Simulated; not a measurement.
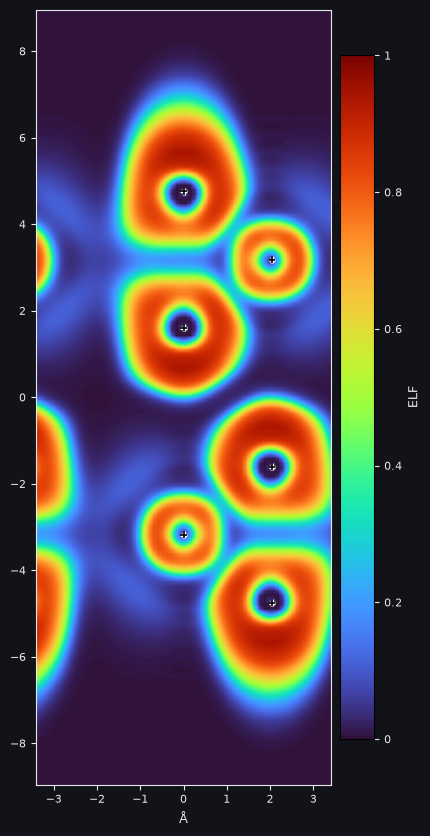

The electron localisation function on a plane through atoms (crosses mark nuclei in the plane).

These are results of an electronic-structure code, DFT PBE+D3(BJ), scalar-relativistic, plane waves, PAW, not measurements.

Candidates:
A. SnO2 (slab), a = 3.09 Å, b = 3.09 Å, c = 22.42 Å, α = 90.00°, β = 90.00°, γ = 120.00°. A point of a scan over the structure, not its minimum; PAW files of the earlier set (soft_1).
B. ZrS2 (slab), a = 3.54 Å, b = 3.54 Å, c = 23.80 Å, α = 90.00°, β = 90.00°, γ = 120.00°. A point of a scan over the structure, not its minimum; PAW files of the earlier set (soft_1).
C. C, a = 2.46 Å, b = 4.27 Å, c = 6.81 Å, α = 90.00°, β = 90.00°, γ = 90.00°. Space group Fmmm; PAW files of the earlier set (soft_1).

> Which candidate gave the map?

Candidate B: ZrS2 on the (110) plane of the calculation cell, a cut from vacuum to vacuum, which holds Zr and S. Zr–S (2.58 Å): the ELF peaks at about 0.85 in the valence shell of S, 0.8 Å from its nucleus, and is about 0.45 at the midpoint.

Wall time of the runs: PBE+D3(BJ) single point (2 runs, 6 atoms), 12 to 28 s each; PBE+D3(BJ) cell relaxation (2 atoms), 45 s. They ran on one thread of various AMD EPYC, Arm Neoverse and Intel Xeon processors. This isn't a like-for-like benchmark. The hosts were shared, and the program was a development build.
